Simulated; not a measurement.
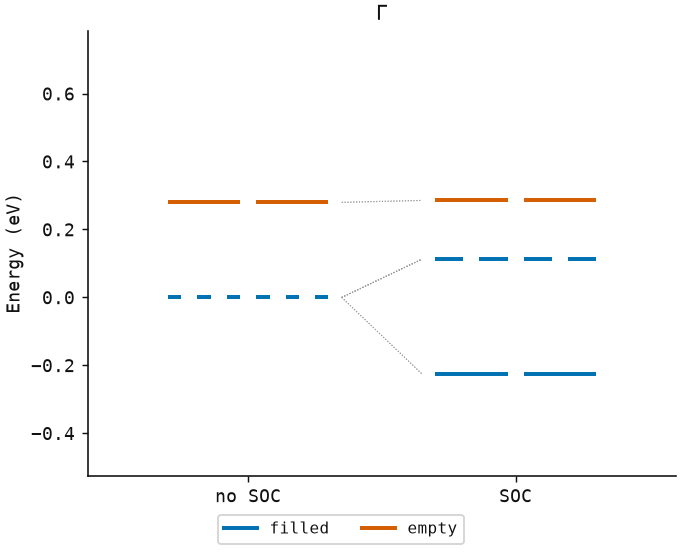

Levels at Γ, each bar one state with spin counted. Zero is the valence top without spin-orbit coupling, and the two sets are aligned on the mean of the six top valence states at Γ.

System: zincblende InAs, space group F-43m, 2 atoms in the primitive cell; cubic a = 6.036 Å. Run without spin-orbit coupling: r2SCAN, built-in PAW, 8×8×8 k mesh, 500 eV cutoff, Fermi-Dirac smearing of 0.05 eV. Run with it: r2SCAN, built-in PAW, 6×6×6 k mesh, 500 eV cutoff, Fermi-Dirac smearing of 0.05 eV. Neither carries moments.

### How does spin-orbit coupling split the valence top at Γ?

The threefold valence top at Γ (six states with spin) splits into a fourfold level on top and a twofold one 0.34 eV below it, the split-off level.

### What happens to the direct gaps?

The vertical gap goes from 0.28 to 0.17 eV at Γ. A third of the splitting is 0.11 eV, which accounts for the change at Γ: the fourfold level rises by about that much.

The PAW data sets were made with another functional. LDA, GGA and most meta-GGA functionals understate gaps.

Wall-clock times with 2 atoms in the input: r2SCAN band structure, 11 s on 2 threads of Intel Xeon at 2.7 GHz; r2SCAN band structure with spin-orbit coupling, 16 s on 2 threads of AMD EPYC 9R45 (Zen 5). The times give a sense of scale, and aren't a controlled comparison. The hosts were shared, and the program was a development build.
